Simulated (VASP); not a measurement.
## GaP: optical-spectrum calculation (part 3 of 3)

The same run, continued: GaP (F-43m, 2 atoms in the cell); Kohn-Sham DFT of a periodic cell, PBE, VASP PAW PBE potentials, recommended, no spin polarisation (VASP 6.6.1); cutoff 520 eV, 8×8×8 k-mesh, Gaussian smearing of 0.03 eV. The structure derives from an entry of the Crystallography Open Database.

Geometry of the input (Å; fractional positions):
```
0.0000  2.7184  2.7184
2.7184  0.0000  2.7184
2.7184  2.7184  0.0000
Ga 0.0000  0.0000  0.0000
P  0.2500  0.2500  0.2500
```

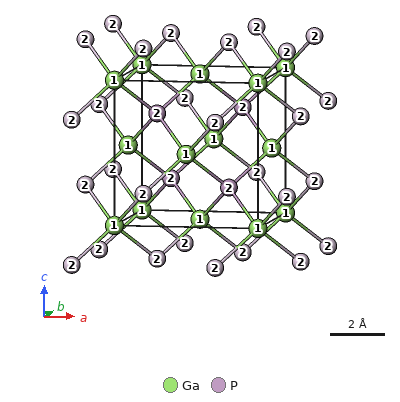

Fig. 1: The input geometry (ball-and-stick view of the cell 4 times as large as that of the calculation, set on its symmetry axes, seen slightly off an axis; neighbours outside the cell are drawn fainter; atoms are numbered from 1 in the order of the input).

## Parts of OUTCAR, continued
```
  frequency dependent IMAGINARY DIELECTRIC FUNCTION (independent particle, no local field effects) current-current
     E(ev)      X         Y         Z        XY        YZ        ZX
  --------------------------------------------------------------------------------------------------------------
     0.00000    32.29586    32.29586    32.29586     0.00000    -0.00000    -0.00000
     0.65608     3.43260     3.43260     3.43260     0.00000    -0.00000    -0.00000
     1.31216     2.16839     2.16839     2.16839     0.00000    -0.00000    -0.00000
     1.96824     3.78832     3.78832     3.78832     0.00000    -0.00000    -0.00000
     2.62431    10.64259    10.64259    10.64259     0.00000    -0.00000    -0.00000
     3.28039     8.10827     8.10827     8.10827    -0.00000    -0.00000    -0.00000
     3.93647    19.77070    19.77070    19.77070    -0.00000    -0.00000     0.00000
     4.59255    21.62337    21.62337    21.62337    -0.00000     0.00000     0.00000
     5.24863    11.42959    11.42959    11.42959     0.00000     0.00000     0.00000
     5.90471    18.48244    18.48244    18.48244     0.00000     0.00000     0.00000
     6.56079     6.20589     6.20589     6.20589     0.00000     0.00000    -0.00000
     7.21686     2.82219     2.82219     2.82219     0.00000     0.00000     0.00000
     7.87294     1.92785     1.92785     1.92785     0.00000     0.00000     0.00000
     8.52902     2.38497     2.38497     2.38497     0.00000    -0.00000    -0.00000
     9.18510     2.39190     2.39190     2.39190     0.00000     0.00000    -0.00000
     9.84118     1.62469     1.62469     1.62469     0.00000     0.00000    -0.00000
    10.49726     0.66017     0.66017     0.66017    -0.00000     0.00000     0.00000
    11.15334     1.18851     1.18851     1.18851    -0.00000    -0.00000     0.00000
    11.80942     0.61421     0.61421     0.61421    -0.00000    -0.00000     0.00000
    12.46549     0.53988     0.53988     0.53988    -0.00000     0.00000     0.00000
    13.12157     0.42714     0.42714     0.42714     0.00000     0.00000     0.00000
    13.77765     0.31248     0.31248     0.31248     0.00000    -0.00000    -0.00000
    14.43373     0.27799     0.27799     0.27799    -0.00000    -0.00000     0.00000
    15.08981     0.22262     0.22262     0.22262    -0.00000    -0.00000     0.00000
    15.74589     0.23566     0.23566     0.23566    -0.00000     0.00000    -0.00000
    16.40197     0.18722     0.18722     0.18722    -0.00000    -0.00000     0.00000
    17.05804     0.23958     0.23958     0.23958    -0.00000    -0.00000     0.00000
    17.71412     0.17969     0.17969     0.17969    -0.00000    -0.00000     0.00000
    18.37020     0.18083     0.18083     0.18083    -0.00000    -0.00000     0.00000
    19.02628     0.25134     0.25134     0.25134     0.00000     0.00000     0.00000
    19.68236     0.15842     0.15842     0.15842     0.00000    -0.00000    -0.00000
    20.33844     0.21641     0.21641     0.21641    -0.00000     0.00000     0.00000
    20.99452     0.21562     0.21562     0.21562    -0.00000     0.00000    -0.00000
    21.65059     0.11776     0.11776     0.11776    -0.00000     0.00000     0.00000
    22.30667     0.09821     0.09821     0.09821    -0.00000     0.00000     0.00000
    22.96275     0.10821     0.10821     0.10821    -0.00000    -0.00000    -0.00000
    23.61883     0.13890     0.13890     0.13890    -0.00000     0.00000     0.00000
    24.27491     0.13859     0.13859     0.13859     0.00000     0.00000     0.00000
    24.93099     0.06765     0.06765     0.06765    -0.00000    -0.00000     0.00000
    25.58707     0.09910     0.09910     0.09910     0.00000    -0.00000    -0.00000
    26.24314     0.11159     0.11159     0.11159     0.00000     0.00000    -0.00000
    26.89922     0.12430     0.12430     0.12430    -0.00000    -0.00000    -0.00000
    27.55530     0.13159     0.13159     0.13159    -0.00000     0.00000    -0.00000
    28.21138     0.10590     0.10590     0.10590    -0.00000    -0.00000    -0.00000
    28.86746     0.04449     0.04449     0.04449    -0.00000     0.00000     0.00000
    29.52354     0.14767     0.14767     0.14767     0.00000    -0.00000    -0.00000
    30.17962     0.06309     0.06309     0.06309    -0.00000     0.00000     0.00000
    30.83570     0.10196     0.10196     0.10196    -0.00000    -0.00000     0.00000
    31.49177     0.07860     0.07860     0.07860     0.00000    -0.00000     0.00000
    32.14785     0.05554     0.05554     0.05554     0.00000    -0.00000     0.00000
    32.80393     0.06120     0.06120     0.06120    -0.00000     0.00000     0.00000
    33.46001     0.09409     0.09409     0.09409    -0.00000    -0.00000     0.00000
    34.11609     0.05578     0.05578     0.05578     0.00000     0.00000    -0.00000
    34.77217     0.06519     0.06519     0.06519    -0.00000     0.00000    -0.00000
    35.42825     0.06544     0.06544     0.06544    -0.00000    -0.00000     0.00000
    36.08432     0.05206     0.05206     0.05206     0.00000    -0.00000     0.00000
    36.74040     0.04217     0.04217     0.04217     0.00000     0.00000     0.00000
    37.39648     0.05362     0.05362     0.05362    -0.00000     0.00000     0.00000
    38.05256     0.04490     0.04490     0.04490     0.00000     0.00000     0.00000
    38.70864     0.08497     0.08497     0.08497    -0.00000     0.00000     0.00000
    39.36472     0.05405     0.05405     0.05405     0.00000     0.00000    -0.00000
    40.02080     0.04219     0.04219     0.04219     0.00000     0.00000    -0.00000
    40.67687     0.06055     0.06055     0.06055    -0.00000     0.00000     0.00000
    41.33295     0.05718     0.05718     0.05718    -0.00000    -0.00000     0.00000
    41.98903     0.03796     0.03796     0.03796     0.00000     0.00000     0.00000
    42.64511     0.04928     0.04928     0.04928    -0.00000    -0.00000    -0.00000
    43.30119     0.07726     0.07726     0.07726     0.00000    -0.00000    -0.00000
    43.95727     0.07817     0.07817     0.07817     0.00000     0.00000    -0.00000
    44.61335     0.07044     0.07044     0.07044    -0.00000    -0.00000     0.00000
    45.26942     0.06981     0.06981     0.06981    -0.00000    -0.00000     0.00000
    45.92550     0.07077     0.07077     0.07077     0.00000    -0.00000     0.00000
    46.58158     0.04349     0.04349     0.04349    -0.00000     0.00000    -0.00000
    47.23766     0.04844     0.04844     0.04844     0.00000     0.00000    -0.00000
    47.89374     0.04483     0.04483     0.04483     0.00000     0.00000    -0.00000
    48.54982     0.02552     0.02552     0.02552    -0.00000    -0.00000     0.00000
    49.20590     0.01592     0.01592     0.01592    -0.00000     0.00000    -0.00000
    49.86198     0.01122     0.01122     0.01122     0.00000    -0.00000     0.00000
    50.51805     0.00372     0.00372     0.00372     0.00000    -0.00000     0.00000
    51.17413     0.00660     0.00660     0.00660     0.00000     0.00000    -0.00000
    51.83021     0.00254     0.00254     0.00254     0.00000     0.00000     0.00000
    52.48629     0.00142     0.00142     0.00142     0.00000     0.00000     0.00000
    53.14237     0.00038     0.00038     0.00038     0.00000     0.00000     0.00000
    53.79845     0.00026     0.00026     0.00026     0.00000     0.00000     0.00000
    54.45453     0.00022     0.00022     0.00022     0.00000     0.00000     0.00000
    55.11060     0.00017     0.00017     0.00017     0.00000     0.00000     0.00000
    55.76668     0.00014     0.00014     0.00014     0.00000     0.00000     0.00000
    56.42276     0.00012     0.00012     0.00012     0.00000     0.00000     0.00000
    57.07884     0.00011     0.00011     0.00011     0.00000     0.00000     0.00000
    57.73492     0.00009     0.00009     0.00009     0.00000     0.00000     0.00000
    58.39100     0.00008     0.00008     0.00008     0.00000     0.00000     0.00000
    59.04708     0.00007     0.00007     0.00007     0.00000     0.00000     0.00000
    59.70315     0.00007     0.00007     0.00007     0.00000     0.00000     0.00000
    60.35923     0.00006     0.00006     0.00006     0.00000     0.00000     0.00000
    61.01531     0.00005     0.00005     0.00005     0.00000     0.00000     0.00000
    61.67139     0.00005     0.00005     0.00005     0.00000     0.00000     0.00000
    62.32747     0.00005     0.00005     0.00005     0.00000     0.00000     0.00000
    62.98355     0.00004     0.00004     0.00004     0.00000     0.00000     0.00000
    63.63963     0.00004     0.00004     0.00004     0.00000     0.00000     0.00000
    64.29570     0.00003     0.00003     0.00003    -0.00000     0.00000     0.00000
    64.95178     0.00003     0.00003     0.00003    -0.00000     0.00000     0.00000

  frequency dependent      REAL DIELECTRIC FUNCTION (independent particle, no local field effects) current-current
     E(ev)        X           Y           Z          XY          YZ          ZX
  --------------------------------------------------------------------------------------------------------------
     0.00000    11.56204    11.56204    11.56204    -0.00000    -0.00000     0.00000
     0.65608    11.88300    11.88300    11.88300    -0.00000    -0.00000     0.00000
     1.31216    13.10547    13.10547    13.10547    -0.00000    -0.00000     0.00000
     1.96824    13.64071    13.64071    13.64071    -0.00000    -0.00000     0.00000
     2.62431    24.94224    24.94224    24.94224    -0.00000    -0.00000     0.00000
     3.28039    14.92408    14.92408    14.92408    -0.00000    -0.00000     0.00000
     3.93647    15.25460    15.25460    15.25460    -0.00000    -0.00000     0.00000
     4.59255   -17.92670   -17.92670   -17.92670    -0.00000     0.00000    -0.00000
     5.24863     0.72440     0.72440     0.72440     0.00000     0.00000     0.00000
     5.90471    -2.43388    -2.43388    -2.43388     0.00000    -0.00000     0.00000
     6.56079    -6.24095    -6.24095    -6.24095    -0.00000    -0.00000    -0.00000
     7.21686    -5.96599    -5.96599    -5.96599     0.00000     0.00000    -0.00000
     7.87294    -3.92109    -3.92109    -3.92109     0.00000    -0.00000    -0.00000
     8.52902    -2.17752    -2.17752    -2.17752     0.00000     0.00000     0.00000
     9.18510    -2.71473    -2.71473    -2.71473    -0.00000    -0.00000     0.00000
     9.84118    -2.92171    -2.92171    -2.92171    -0.00000    -0.00000     0.00000
    10.49726    -1.93464    -1.93464    -1.93464    -0.00000    -0.00000    -0.00000
    11.15334    -1.29169    -1.29169    -1.29169    -0.00000    -0.00000    -0.00000
    11.80942    -1.40634    -1.40634    -1.40634    -0.00000    -0.00000    -0.00000
    12.46549    -1.02108    -1.02108    -1.02108     0.00000    -0.00000     0.00000
    13.12157    -0.87459    -0.87459    -0.87459     0.00000     0.00000    -0.00000
    13.77765    -0.55500    -0.55500    -0.55500    -0.00000    -0.00000    -0.00000
    14.43373    -0.30010    -0.30010    -0.30010    -0.00000    -0.00000    -0.00000
    15.08981    -0.21866    -0.21866    -0.21866     0.00000    -0.00000    -0.00000
    15.74589    -0.06349    -0.06349    -0.06349     0.00000    -0.00000    -0.00000
    16.40197    -0.02624    -0.02624    -0.02624     0.00000    -0.00000    -0.00000
    17.05804     0.06986     0.06986     0.06986     0.00000    -0.00000    -0.00000
    17.71412     0.11929     0.11929     0.11929     0.00000    -0.00000    -0.00000
    18.37020     0.25985     0.25985     0.25985     0.00000    -0.00000    -0.00000
    19.02628     0.20760     0.20760     0.20760     0.00000     0.00000    -0.00000
    19.68236     0.26038     0.26038     0.26038     0.00000    -0.00000    -0.00000
    20.33844     0.26817     0.26817     0.26817    -0.00000    -0.00000    -0.00000
    20.99452     0.36113     0.36113     0.36113     0.00000    -0.00000    -0.00000
    21.65059     0.36881     0.36881     0.36881     0.00000     0.00000    -0.00000
    22.30667     0.48411     0.48411     0.48411     0.00000    -0.00000    -0.00000
    22.96275     0.46228     0.46228     0.46228     0.00000    -0.00000    -0.00000
    23.61883     0.49689     0.49689     0.49689    -0.00000    -0.00000    -0.00000
    24.27491     0.51176     0.51176     0.51176     0.00000     0.00000    -0.00000
    24.93099     0.56502     0.56502     0.56502     0.00000    -0.00000    -0.00000
    25.58707     0.59394     0.59394     0.59394     0.00000     0.00000    -0.00000
    26.24314     0.62067     0.62067     0.62067    -0.00000    -0.00000    -0.00000
    26.89922     0.63724     0.63724     0.63724     0.00000    -0.00000    -0.00000
    27.55530     0.68020     0.68020     0.68020     0.00000    -0.00000    -0.00000
    28.21138     0.60044     0.60044     0.60044     0.00000    -0.00000    -0.00000
    28.86746     0.66587     0.66587     0.66587    -0.00000    -0.00000    -0.00000
    29.52354     0.69237     0.69237     0.69237     0.00000     0.00000    -0.00000
    30.17962     0.71982     0.71982     0.71982     0.00000    -0.00000    -0.00000
    30.83570     0.67669     0.67669     0.67669     0.00000     0.00000    -0.00000
    31.49177     0.69901     0.69901     0.69901     0.00000     0.00000    -0.00000
    32.14785     0.73420     0.73420     0.73420     0.00000    -0.00000    -0.00000
    32.80393     0.72808     0.72808     0.72808     0.00000    -0.00000    -0.00000
    33.46001     0.78571     0.78571     0.78571     0.00000     0.00000    -0.00000
    34.11609     0.71379     0.71379     0.71379     0.00000    -0.00000    -0.00000
    34.77217     0.74901     0.74901     0.74901     0.00000    -0.00000    -0.00000
    35.42825     0.76550     0.76550     0.76550     0.00000    -0.00000    -0.00000
    36.08432     0.77601     0.77601     0.77601     0.00000     0.00000    -0.00000
    36.74040     0.78362     0.78362     0.78362     0.00000    -0.00000    -0.00000
    37.39648     0.78010     0.78010     0.78010    -0.00000    -0.00000    -0.00000
    38.05256     0.81635     0.81635     0.81635     0.00000    -0.00000    -0.00000
    38.70864     0.77308     0.77308     0.77308     0.00000     0.00000    -0.00000
    39.36472     0.77957     0.77957     0.77957     0.00000    -0.00000    -0.00000
    40.02080     0.79947     0.79947     0.79947     0.00000     0.00000    -0.00000
    40.67687     0.83122     0.83122     0.83122    -0.00000    -0.00000    -0.00000
    41.33295     0.80793     0.80793     0.80793     0.00000    -0.00000    -0.00000
    41.98903     0.83040     0.83040     0.83040    -0.00000    -0.00000    -0.00000
    42.64511     0.85381     0.85381     0.85381     0.00000    -0.00000    -0.00000
    43.30119     0.83845     0.83845     0.83845     0.00000     0.00000    -0.00000
    43.95727     0.85447     0.85447     0.85447     0.00000    -0.00000    -0.00000
    44.61335     0.81819     0.81819     0.81819    -0.00000     0.00000    -0.00000
    45.26942     0.83978     0.83978     0.83978     0.00000    -0.00000    -0.00000
    45.92550     0.81999     0.81999     0.81999     0.00000    -0.00000     0.00000
    46.58158     0.81851     0.81851     0.81851    -0.00000    -0.00000    -0.00000
    47.23766     0.82353     0.82353     0.82353    -0.00000     0.00000    -0.00000
    47.89374     0.80653     0.80653     0.80653    -0.00000    -0.00000    -0.00000
    48.54982     0.81516     0.81516     0.81516    -0.00000     0.00000    -0.00000
    49.20590     0.82018     0.82018     0.82018     0.00000    -0.00000    -0.00000
    49.86198     0.82755     0.82755     0.82755     0.00000    -0.00000    -0.00000
    50.51805     0.84115     0.84115     0.84115     0.00000    -0.00000    -0.00000
    51.17413     0.84547     0.84547     0.84547     0.00000     0.00000    -0.00000
    51.83021     0.85582     0.85582     0.85582     0.00000    -0.00000    -0.00000
    52.48629     0.86249     0.86249     0.86249     0.00000    -0.00000    -0.00000
    53.14237     0.86776     0.86776     0.86776     0.00000    -0.00000    -0.00000
    53.79845     0.87295     0.87295     0.87295     0.00000    -0.00000    -0.00000
    54.45453     0.87749     0.87749     0.87749     0.00000    -0.00000    -0.00000
    55.11060     0.88161     0.88161     0.88161     0.00000    -0.00000    -0.00000
    55.76668     0.88540     0.88540     0.88540     0.00000    -0.00000    -0.00000
    56.42276     0.88892     0.88892     0.88892     0.00000    -0.00000    -0.00000
    57.07884     0.89221     0.89221     0.89221     0.00000    -0.00000    -0.00000
    57.73492     0.89530     0.89530     0.89530     0.00000    -0.00000    -0.00000
    58.39100     0.89822     0.89822     0.89822     0.00000    -0.00000    -0.00000
    59.04708     0.90098     0.90098     0.90098     0.00000    -0.00000    -0.00000
    59.70315     0.90361     0.90361     0.90361     0.00000    -0.00000    -0.00000
    60.35923     0.90611     0.90611     0.90611     0.00000    -0.00000    -0.00000
    61.01531     0.90849     0.90849     0.90849     0.00000    -0.00000    -0.00000
    61.67139     0.91076     0.91076     0.91076     0.00000    -0.00000    -0.00000
    62.32747     0.91294     0.91294     0.91294     0.00000    -0.00000    -0.00000
    62.98355     0.91502     0.91502     0.91502     0.00000    -0.00000    -0.00000
    63.63963     0.91702     0.91702     0.91702     0.00000    -0.00000    -0.00000
    64.29570     0.91894     0.91894     0.91894     0.00000    -0.00000    -0.00000
    64.95178     0.92079     0.92079     0.92079     0.00000    -0.00000    -0.00000
```

## CONTCAR
```
GaP
   1.00000000000000
     0.0000000000000000    2.7184163015000000    2.7184163015000000
     2.7184163015000000    0.0000000000000000    2.7184163015000000
     2.7184163015000000    2.7184163015000000    0.0000000000000000
  Ga              P
     1     1
Direct
     0.0000000000000000    0.0000000000000000    0.0000000000000000
     0.2500000000000000    0.2500000000000000    0.2500000000000000

  0.00000000E+00  0.00000000E+00  0.00000000E+00
  0.00000000E+00  0.00000000E+00  0.00000000E+00
```

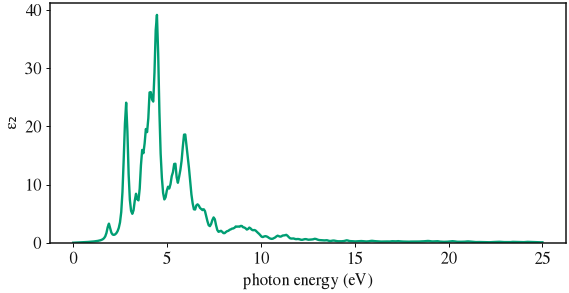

Fig. 2: Imaginary part of the dielectric function (first component that the program prints). The highest peak, 39.1, lies at 4.46 eV.

## Summary

| quantity | value |
| --- | --- |
| outcome | converged |
| space group (tolerance 0.01 Å) | F-43m (216) |
| electrons treated | 18 |
| free energy | −9.1108 eV |
| Fermi energy of the self-consistent step | 4.879 eV |
| gap on the k-point mesh | 1.63 eV |
| pressure | 3.14 GPa |
| largest force (length of the vector) | under 0.001 eV/Å |
| hardware | 1 thread of Intel Xeon (Granite Rapids), 64 GiB of memory available, shared host |
| wall time | 20 s |
| peak memory | 0.2 GiB |
